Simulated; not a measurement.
Start from this file.

```cif
data_structure
_symmetry_space_group_name_H-M 'P 1'
_symmetry_Int_Tables_number 1
_cell_length_a 4.1230
_cell_length_b 4.1230
_cell_length_c 4.1230
_cell_angle_alpha 90.000
_cell_angle_beta 90.000
_cell_angle_gamma 90.000
_cell_volume 70.09
loop_
_atom_site_label
_atom_site_type_symbol
_atom_site_fract_x
_atom_site_fract_y
_atom_site_fract_z
_atom_site_occupancy
Cs1 Cs 0.00000 0.00000 0.00000 1
Cl1 Cl 0.50000 0.50000 0.50000 1
```

**Before looking at a picture, describe the arrangement of atoms.**

The stoichiometry is CsCl. The space group is Pm-3m (No. 221); the lattice is primitive cubic. This arrangement goes by the name caesium chloride (CsCl, B2) type. With Z = 1, the cell contains 1 Cs, 1 Cl. Cs is linked to eight Cl in a cubic arrangement at 3.57 Å. About every Cl there are eight Cs in a cubic arrangement at 3.57 Å. The bonds build a three-dimensional framework.

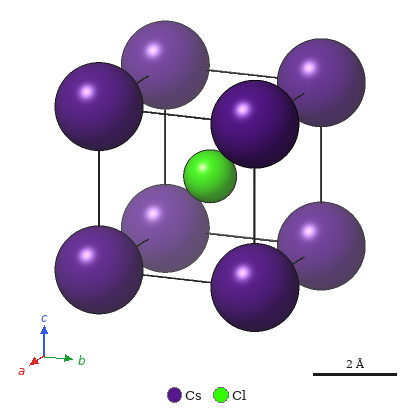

The image is a spheres-only drawing of a crystal, viewed slightly off an axis. The parallelepiped is the conventional unit cell.

It goes back to a structure as deposited in the Crystallography Open Database. Earlier steps of the study may have refined or changed the cell and positions. It was run through an electronic-structure code as a DFT input.

Run time: the PBEsol single point behind this (2 atoms in its input) took 1.1 s of wall time on one thread (processor not recorded). The program was a development build.
